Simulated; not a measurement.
System: Ni.

```yaml
crystal:
  lattice:
    - [3.10751, 0.00000, 0.00000]
    - [0.00000, 3.48418, 0.00000]
    - [0.00000, 0.00000, 3.68107]
  atoms:
    - { symbol: Ni, position: [0.00000, 0.00000, 0.00000] }
    - { symbol: Ni, position: [0.50000, 0.50000, 0.00000] }
    - { symbol: Ni, position: [0.50000, 0.00000, 0.50000] }
    - { symbol: Ni, position: [0.00000, 0.50000, 0.50000] }
```

Space group Fmmm; changed on purpose from its base cell (strain +e along x and -e along y -0.0550, strain +e along z and -e/2 along x and y +0.0750); computed pressure about 3 GPa in this cell; the SCF solution may not be the lowest one; PAW files of the earlier set (soft_1); spin-polarised.

Theory: DFT LDA, scalar-relativistic, plane waves, PAW.

What can the converged valence pseudo-density, electron localisation function and spin density tell about the bonding?

Answer. Ni–Ni (2.33 Å): the density is about 0.41 e/Å³ at the midpoint; the ELF is about 0.25 at the midpoint: no localised pair shows between them.
The largest spin moments sit on Ni: +0.6 μB (×4) in one cell of 4 atoms: parallel main moments, as they must be, since the calculation's own cell holds one magnetic site. The cell of the calculation (1 atoms) carries 0.6 μB of net spin moment.

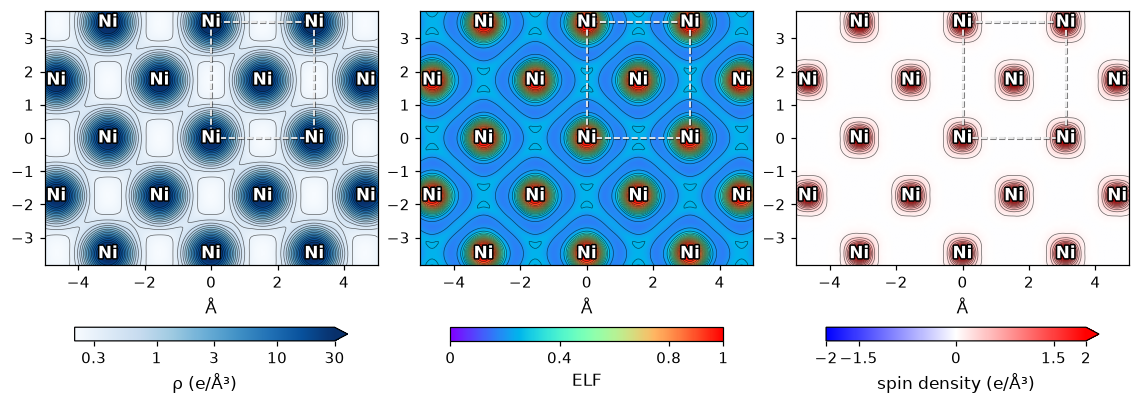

Computed valence pseudo-density, electron localisation function and spin density on the (001) plane of the conventional cell, in this order. 

Run time: the LDA single point behind this took 65 s of wall time on one thread of Intel Xeon Platinum 8259CL (Skylake/Cascade Lake), with a peak memory of 0.8 GiB. Launch command: `dft run input.yaml --threads 1 --pin off --max-ram 2048MiB --backend cpu --events-out ev --progress --plain --runs-dir out`. The host was shared, so the time is rough. The program was a development build.
